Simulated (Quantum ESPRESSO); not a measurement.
# Ti (Im-3m) in Quantum ESPRESSO: notebook

One crystal, Ti, is run at these levels: PBE; tasks: single point, band structure.

All numbers are computed with Quantum ESPRESSO 7.5; they aren't measurements. Logs are shortened: lines on timing, memory, paths and dates and some standing lists are left out, and cuts for length are marked.

**1. Starting point**

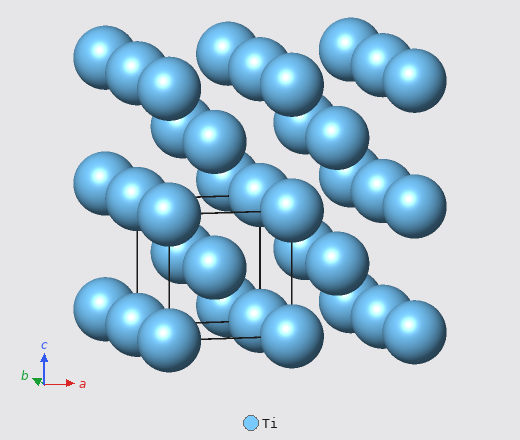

The structure, seen slightly off an axis (titanium blue).

This isn't the form of Ti at room conditions, which is hcp.

**2. Single point, PBE, 17.67 Å³/atom**

pw.in

```
&CONTROL
  calculation = 'scf'
  prefix = 'pwscf'
  outdir = './tmp'
  pseudo_dir = './pseudo'
  tprnfor = .true.
  tstress = .true.
  disk_io = 'low'
/
&SYSTEM
  ibrav = 0
  nat = 1
  ntyp = 1
  ecutwfc = 55
  ecutrho = 440
  nbnd = 12
  occupations = 'smearing'
  smearing = 'fd'
  degauss = 0.00367493
/
&ELECTRONS
  conv_thr = 2d-10
  electron_maxstep = 120
  mixing_beta = 0.5
/
ATOMIC_SPECIES
Ti    47.8670 ti_pbe_v1.4.uspp.F.UPF
CELL_PARAMETERS angstrom
  -1.6738200000    1.6738200000    1.6410000000
   1.6738200000   -1.6738200000    1.6410000000
   1.6081800000    1.6081800000   -1.6410000000
ATOMIC_POSITIONS angstrom
Ti     0.0000000000    0.0000000000    0.0000000000
K_POINTS automatic
11 11 11 0 0 0
```

pp_density.in

```
&INPUTPP
  prefix = 'pwscf'
  outdir = './tmp'
  filplot = 'density.dat'
  plot_num = 0
/
&PLOT
  nfile = 1
  filepp(1) = 'density.dat'
  iflag = 3
  output_format = 6
  fileout = 'density.cube'
/
```

pp_potential.in

```
&INPUTPP
  prefix = 'pwscf'
  outdir = './tmp'
  filplot = 'potential.dat'
  plot_num = 11
/
&PLOT
  nfile = 1
  filepp(1) = 'potential.dat'
  iflag = 3
  output_format = 6
  fileout = 'potential.cube'
/
```

Potentials or basis: SSSP 1.3 efficiency PBE.

Launch:

```bash
OMP_NUM_THREADS=1 pw.x -in pw.in > pw.out
OMP_NUM_THREADS=1 pp.x -in pp_density.in > pp_density.out
OMP_NUM_THREADS=1 pp.x -in pp_potential.in > pp_potential.out
```

pw.out:

```text
This program is part of the open-source Quantum ESPRESSO suite
     for quantum simulation of materials; please cite
         "P. Giannozzi et al., J. Phys.:Condens. Matter 21 395502 (2009);
         "P. Giannozzi et al., J. Phys.:Condens. Matter 29 465901 (2017);
         "P. Giannozzi et al., J. Chem. Phys. 152 154105 (2020);
     in publications or presentations arising from this work. More details at

     Message from routine setup:
     using ibrav=0 with symmetry is DISCOURAGED, use correct ibrav instead

     G-vector sticks info
     --------------------
     sticks:   dense  smooth     PW     G-vecs:    dense   smooth      PW
     Sum         973     487    173                18613     6595    1477

     Using Slab Decomposition

     bravais-lattice index     =            0
     lattice parameter (alat)  =       5.4430  a.u.
     unit-cell volume          =     119.2363 (a.u.)^3
     number of atoms/cell      =            1
     number of atomic types    =            1
     number of electrons       =        12.00
     number of Kohn-Sham states=           12
     kinetic-energy cutoff     =      55.0000  Ry
     charge density cutoff     =     440.0000  Ry
     scf convergence threshold =      2.0E-10
     mixing beta               =       0.5000
     number of iterations used =            8  plain     mixing
     Exchange-correlation=  SLA  PW   PBX  PBC
                           (   1   4   3   4   0   0   0)

     celldm(1)=   5.443011  celldm(2)=   0.000000  celldm(3)=   0.000000
     celldm(4)=   0.000000  celldm(5)=   0.000000  celldm(6)=   0.000000

     crystal axes: (cart. coord. in units of alat)
               a(1) = (  -0.581123   0.581123   0.569729 )
               a(2) = (   0.581123  -0.581123   0.569729 )
               a(3) = (   0.558334   0.558334  -0.569729 )

     reciprocal axes: (cart. coord. in units 2 pi/alat)
               b(1) = (  0.017559  0.877962  0.877610 )
               b(2) = (  0.877962  0.017559  0.877610 )
               b(3) = (  0.895521  0.895521  0.000000 )

     PseudoPot. # 1 for Ti read from file:
     ti_pbe_v1.4.uspp.F.UPF
     Pseudo is Ultrasoft + core correction, Zval = 12.0
     Generated by new atomic code, or converted to UPF format
     Using radial grid of  851 points,  6 beta functions with:
                l(1) =   0
                l(2) =   0
                l(3) =   1
                l(4) =   1
                l(5) =   2
                l(6) =   2
     Q(r) pseudized with  6 coefficients,  rinner =    1.000   1.000   1.000
                                                       1.000   1.000

     atomic species   valence    mass     pseudopotential
     Ti               12.00    47.86700     Ti( 1.00)

      8 Sym. Ops., with inversion, found

   Cartesian axes

     site n.     atom                  positions (alat units)
         1        Ti     tau(   1) = (   0.0000000   0.0000000   0.0000000  )

     number of k points=   216  Fermi-Dirac smearing, width (Ry)=  0.0037

     Number of k-points >= 100: set verbosity='high' to print them.

     Dense  grid:    18613 G-vectors     FFT dimensions: (  40,  40,  36)

     Smooth grid:     6595 G-vectors     FFT dimensions: (  25,  25,  25)

     Check: negative core charge=   -0.000005

     Initial potential from superposition of free atoms

     starting charge      11.0000, renormalised to      12.0000

     negative rho (up, down):  1.260E-03 0.000E+00
     Starting wfcs are   10 randomized atomic wfcs +    2 random wfcs

     Self-consistent Calculation

     iteration #  1     ecut=    55.00 Ry     beta= 0.50
     Davidson diagonalization with overlap
     ethr =  1.00E-02,  avg # of iterations =  4.7

     negative rho (up, down):  1.729E-03 0.000E+00

     total energy              =    -119.05243095 Ry
     estimated scf accuracy    <       0.70164551 Ry

     iteration #  2     ecut=    55.00 Ry     beta= 0.50
     Davidson diagonalization with overlap
     ethr =  5.85E-03,  avg # of iterations =  2.0

     negative rho (up, down):  9.263E-04 0.000E+00

     total energy              =    -119.23517507 Ry
     estimated scf accuracy    <       0.03592639 Ry

     iteration #  3     ecut=    55.00 Ry     beta= 0.50
     Davidson diagonalization with overlap
     ethr =  2.99E-04,  avg # of iterations =  2.0

     negative rho (up, down):  4.884E-04 0.000E+00

     total energy              =    -119.24258302 Ry
     estimated scf accuracy    <       0.00028387 Ry

     iteration #  4     ecut=    55.00 Ry     beta= 0.50
     Davidson diagonalization with overlap
     ethr =  2.37E-06,  avg # of iterations =  4.1

     negative rho (up, down):  4.361E-04 0.000E+00

     total energy              =    -119.24263501 Ry
     estimated scf accuracy    <       0.00003933 Ry

     iteration #  5     ecut=    55.00 Ry     beta= 0.50
     Davidson diagonalization with overlap
     ethr =  3.28E-07,  avg # of iterations =  1.8

     negative rho (up, down):  4.242E-04 0.000E+00

     total energy              =    -119.24264438 Ry
     estimated scf accuracy    <       0.00000118 Ry

     iteration #  6     ecut=    55.00 Ry     beta= 0.50
     Davidson diagonalization with overlap
     ethr =  9.83E-09,  avg # of iterations =  2.0

     negative rho (up, down):  4.213E-04 0.000E+00

     total energy              =    -119.24264472 Ry
     estimated scf accuracy    <       0.00000035 Ry

     iteration #  7     ecut=    55.00 Ry     beta= 0.50
     Davidson diagonalization with overlap
     ethr =  2.89E-09,  avg # of iterations =  1.8

     negative rho (up, down):  4.215E-04 0.000E+00

     total energy              =    -119.24264480 Ry
     estimated scf accuracy    <          6.6E-10 Ry

     iteration #  8     ecut=    55.00 Ry     beta= 0.50
     Davidson diagonalization with overlap
     ethr =  5.47E-12,  avg # of iterations =  2.1

     negative rho (up, down):  4.215E-04 0.000E+00

     total energy              =    -119.24264480 Ry
     estimated scf accuracy    <          5.1E-10 Ry

     iteration #  9     ecut=    55.00 Ry     beta= 0.50
     Davidson diagonalization with overlap
     ethr =  4.23E-12,  avg # of iterations =  1.8

     negative rho (up, down):  4.215E-04 0.000E+00

     End of self-consistent calculation

     Number of k-points >= 100: set verbosity='high' to print the bands.

     the Fermi energy is    12.8778 ev

!    total energy              =    -119.24264480 Ry
     estimated scf accuracy    <          2.0E-11 Ry
     smearing contrib. (-TS)   =      -0.00157183 Ry
     internal energy E=F+TS    =    -119.24107296 Ry

     The total energy is F=E-TS. E is the sum of the following terms:
     one-electron contribution =     -41.22975772 Ry
     hartree contribution      =      24.51632979 Ry
     xc contribution           =     -18.03440485 Ry
     ewald contribution        =     -84.49324017 Ry

     convergence has been achieved in   9 iterations

     negative rho (up, down):  4.215E-04 0.000E+00

     Forces acting on atoms (cartesian axes, Ry/au):

     atom    1 type  1   force =     0.00000000    0.00000000    0.00000000

     Total force =     0.000000     Total SCF correction =     0.000000

     Computing stress (Cartesian axis) and pressure

     negative rho (up, down):  4.215E-04 0.000E+00
          total   stress  (Ry/bohr**3)                   (kbar)     P=      -24.39
  -0.00016374   0.00008940   0.00000000          -24.09       13.15        0.00
   0.00008940  -0.00016374  -0.00000000           13.15      -24.09       -0.00
  -0.00000000   0.00000000  -0.00016994           -0.00        0.00      -25.00

=------------------------------------------------------------------------------=
   JOB DONE.
=------------------------------------------------------------------------------=
```

Wall time 21 s (1 thread of Arm Neoverse V2, shared host); peak memory 0.12 GiB.

What came out:

```yaml
Free_energy: -1622.3788 eV
Pressure: -2.4 GPa
Band_gap_on_the_k_mesh: none (metal or under the smearing width)
```

**3. Single point, PBE, 17.67 Å³/atom**

pw.in: that of step 2 with these lines changed.

```diff
@@ -7,3 +7,3 @@
   tstress = .true.
-  disk_io = 'low'
+  disk_io = 'nowf'
 /
@@ -28,5 +28,5 @@
 CELL_PARAMETERS angstrom
-  -1.6738200000    1.6738200000    1.6410000000
-   1.6738200000   -1.6738200000    1.6410000000
-   1.6081800000    1.6081800000   -1.6410000000
+  -1.6574100000    1.6574100000    1.6410000000
+   1.6574100000   -1.6574100000    1.6410000000
+   1.6245900000    1.6245900000   -1.6410000000
 ATOMIC_POSITIONS angstrom
```

Potentials or basis: SSSP 1.3 efficiency PBE.

Launch:

```bash
OMP_NUM_THREADS=1 pw.x -in pw.in > pw.out
```

Wall time 20 s (1 thread of Arm Neoverse V2, shared host); peak memory 0.12 GiB.

It converged, with:

| Item | Value |
| --- | --- |
| Free energy | -1622.3808 eV |
| Pressure | -2.5 GPa |
| Band gap on the k mesh | none (metal or under the smearing width) |

**4. Band structure, PBE**

pw.in

```
&CONTROL
  calculation = 'scf'
  prefix = 'pwscf'
  outdir = './tmp'
  pseudo_dir = './pseudo'
  tprnfor = .true.
  tstress = .true.
  disk_io = 'low'
/
&SYSTEM
  ibrav = 0
  nat = 1
  ntyp = 1
  ecutwfc = 84
  nbnd = 12
  occupations = 'smearing'
  smearing = 'fd'
  degauss = 0.00367493
/
&ELECTRONS
  conv_thr = 2d-10
  electron_maxstep = 120
  mixing_beta = 0.5
/
ATOMIC_SPECIES
Ti    47.8670 Ti.upf
CELL_PARAMETERS angstrom
  -1.6410000000    1.6410000000    1.6410000000
   1.6410000000   -1.6410000000    1.6410000000
   1.6410000000    1.6410000000   -1.6410000000
ATOMIC_POSITIONS angstrom
Ti     0.0000000000    0.0000000000    0.0000000000
K_POINTS automatic
11 11 11 0 0 0
```

bands.in

```
&CONTROL
  calculation = 'bands'
  prefix = 'pwscf'
  outdir = './tmp'
  pseudo_dir = './pseudo'
  disk_io = 'low'
  verbosity = 'high'
/
&SYSTEM
  ibrav = 0
  nat = 1
  ntyp = 1
  ecutwfc = 84
  nbnd = 12
  occupations = 'smearing'
  smearing = 'fd'
  degauss = 0.00367493
/
&ELECTRONS
  conv_thr = 1d-08
  electron_maxstep = 120
  mixing_beta = 0.5
  diago_full_acc = .true.
  startingwfc = 'random'
/
ATOMIC_SPECIES
Ti    47.8670 Ti.upf
CELL_PARAMETERS angstrom
  -1.6410000000    1.6410000000    1.6410000000
   1.6410000000   -1.6410000000    1.6410000000
   1.6410000000    1.6410000000   -1.6410000000
ATOMIC_POSITIONS angstrom
Ti     0.0000000000    0.0000000000    0.0000000000
K_POINTS crystal
60
 0.0000000000  0.0000000000  0.0000000000 1
 0.0416666667 -0.0416666667  0.0416666667 1
 0.0833333333 -0.0833333333  0.0833333333 1
 0.1250000000 -0.1250000000  0.1250000000 1
 0.1666666667 -0.1666666667  0.1666666667 1
 0.2083333333 -0.2083333333  0.2083333333 1
 0.2500000000 -0.2500000000  0.2500000000 1
 0.2916666667 -0.2916666667  0.2916666667 1
 0.3333333333 -0.3333333333  0.3333333333 1
 0.3750000000 -0.3750000000  0.3750000000 1
 0.4166666667 -0.4166666667  0.4166666667 1
 0.4583333333 -0.4583333333  0.4583333333 1
 0.5000000000 -0.5000000000  0.5000000000 1
 0.4375000000 -0.4375000000  0.5000000000 1
 0.3750000000 -0.3750000000  0.5000000000 1
 0.3125000000 -0.3125000000  0.5000000000 1
 0.2500000000 -0.2500000000  0.5000000000 1
 0.1875000000 -0.1875000000  0.5000000000 1
 0.1250000000 -0.1250000000  0.5000000000 1
 0.0625000000 -0.0625000000  0.5000000000 1
 0.0000000000  0.0000000000  0.5000000000 1
 0.0000000000  0.0000000000  0.4444444444 1
 0.0000000000  0.0000000000  0.3888888889 1
 0.0000000000  0.0000000000  0.3333333333 1
 0.0000000000  0.0000000000  0.2777777778 1
 0.0000000000  0.0000000000  0.2222222222 1
 0.0000000000  0.0000000000  0.1666666667 1
 0.0000000000  0.0000000000  0.1111111111 1
 0.0000000000  0.0000000000  0.0555555556 1
 0.0000000000  0.0000000000  0.0000000000 1
 0.0227272727  0.0227272727  0.0227272727 1
 0.0454545455  0.0454545455  0.0454545455 1
 0.0681818182  0.0681818182  0.0681818182 1
 0.0909090909  0.0909090909  0.0909090909 1
 0.1136363636  0.1136363636  0.1136363636 1
 0.1363636364  0.1363636364  0.1363636364 1
 0.1590909091  0.1590909091  0.1590909091 1
 0.1818181818  0.1818181818  0.1818181818 1
 0.2045454545  0.2045454545  0.2045454545 1
 0.2272727273  0.2272727273  0.2272727273 1
 0.2500000000  0.2500000000  0.2500000000 1
 0.2708333333  0.1875000000  0.2708333333 1
 0.2916666667  0.1250000000  0.2916666667 1
 0.3125000000  0.0625000000  0.3125000000 1
 0.3333333333  0.0000000000  0.3333333333 1
 0.3541666667 -0.0625000000  0.3541666667 1
 0.3750000000 -0.1250000000  0.3750000000 1
 0.3958333333 -0.1875000000  0.3958333333 1
 0.4166666667 -0.2500000000  0.4166666667 1
 0.4375000000 -0.3125000000  0.4375000000 1
 0.4583333333 -0.3750000000  0.4583333333 1
 0.4791666667 -0.4375000000  0.4791666667 1
 0.5000000000 -0.5000000000  0.5000000000 1
 0.2500000000  0.2500000000  0.2500000000 1
 0.2083333333  0.2083333333  0.2916666667 1
 0.1666666667  0.1666666667  0.3333333333 1
 0.1250000000  0.1250000000  0.3750000000 1
 0.0833333333  0.0833333333  0.4166666667 1
 0.0416666667  0.0416666667  0.4583333333 1
 0.0000000000  0.0000000000  0.5000000000 1
```

Potentials or basis: PseudoDojo 0.4.1 SR PBE standard.

Launch:

```bash
OMP_NUM_THREADS=1 pw.x -in pw.in > pw.out
OMP_NUM_THREADS=1 pw.x -in bands.in > bands.out
```

pw.out:

```text
This program is part of the open-source Quantum ESPRESSO suite
     for quantum simulation of materials; please cite
         "P. Giannozzi et al., J. Phys.:Condens. Matter 21 395502 (2009);
         "P. Giannozzi et al., J. Phys.:Condens. Matter 29 465901 (2017);
         "P. Giannozzi et al., J. Chem. Phys. 152 154105 (2020);
     in publications or presentations arising from this work. More details at

     Message from routine setup:
     using ibrav=0 with symmetry is DISCOURAGED, use correct ibrav instead

     G-vector sticks info
     --------------------
     sticks:   dense  smooth     PW     G-vecs:    dense   smooth      PW
     Sum         727     727    221                12479    12479    2123

     Using Slab Decomposition

     bravais-lattice index     =            0
     lattice parameter (alat)  =       5.3712  a.u.
     unit-cell volume          =     119.2840 (a.u.)^3
     number of atoms/cell      =            1
     number of atomic types    =            1
     number of electrons       =        12.00
     number of Kohn-Sham states=           12
[... 176 lines left out ...]

     End of self-consistent calculation

          k = 0.0000 0.0000 0.0000 (  1505 PWs)   bands (ev):

   -43.6496 -19.5421 -19.5421 -19.5421   6.9863  13.8665  13.8665  13.8665
    15.5925  15.5925  30.2138  30.2138
[... 273 lines left out ...]
   -43.4433 -19.9815 -19.9717 -19.9717  10.9018  10.9138  16.4792  16.4792
    16.6708  20.5571  21.5086  21.5086

     the Fermi energy is    12.8796 ev

!    total energy              =    -118.70270271 Ry
     estimated scf accuracy    <          4.1E-11 Ry
     smearing contrib. (-TS)   =      -0.00167142 Ry
     internal energy E=F+TS    =    -118.70103129 Ry

     The total energy is F=E-TS. E is the sum of the following terms:
     one-electron contribution =     -41.23952119 Ry
     hartree contribution      =      24.47864356 Ry
     xc contribution           =     -17.44438444 Ry
     ewald contribution        =     -84.49576921 Ry

     convergence has been achieved in   9 iterations

     Forces acting on atoms (cartesian axes, Ry/au):

     atom    1 type  1   force =     0.00000000    0.00000000    0.00000000

     Total force =     0.000000     Total SCF correction =     0.000000

     Computing stress (Cartesian axis) and pressure

          total   stress  (Ry/bohr**3)                   (kbar)     P=      -23.96
  -0.00016288   0.00000000   0.00000000          -23.96        0.00        0.00
   0.00000000  -0.00016288   0.00000000            0.00      -23.96        0.00
   0.00000000   0.00000000  -0.00016288            0.00        0.00      -23.96

=------------------------------------------------------------------------------=
   JOB DONE.
=------------------------------------------------------------------------------=
```

Wall time 15 s (1 thread of Arm Neoverse V2, shared host); peak memory 0.09 GiB.

Results:

```yaml
Free_energy: -1615.0325 eV
Pressure: -2.4 GPa
Band_gap_on_the_k_mesh: none (metal or under the smearing width)
```

Levels at the corners of the path, in eV from the Fermi level:
| point | band 3 | band 4 | band 5 | band 6 | band 7 | band 8 | band 9 | band 10 |
| --- | --- | --- | --- | --- | --- | --- | --- | --- |
| Γ | -32.42 | -32.42 | -5.89 | 0.99 | 0.99 | 0.99 | 2.71 | 2.71 |
| H | -32.86 | -32.86 | -2.04 | -2.04 | 3.86 | 3.86 | 3.86 | 8.23 |
| N | -32.62 | -32.43 | -2.40 | -0.37 | 1.08 | 2.70 | 3.04 | 4.20 |
| Γ | -32.42 | -32.42 | -5.89 | 0.99 | 0.99 | 0.99 | 2.71 | 2.71 |
| P | -32.74 | -32.74 | -0.60 | -0.60 | -0.60 | 3.10 | 3.10 | 8.92 |
| H | -32.86 | -32.86 | -2.04 | -2.04 | 3.86 | 3.86 | 3.86 | 8.23 |
| P | -32.74 | -32.74 | -0.60 | -0.60 | -0.60 | 3.10 | 3.10 | 8.92 |
| N | -32.62 | -32.43 | -2.40 | -0.37 | 1.08 | 2.70 | 3.04 | 4.20 |

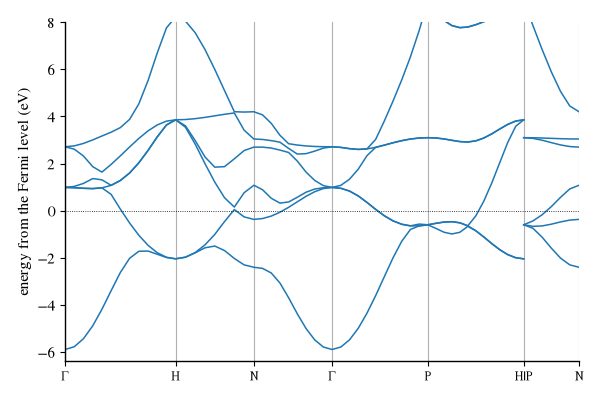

Bands along the path. Deeper bands lie below the picture.

[end of part 1 of 2]
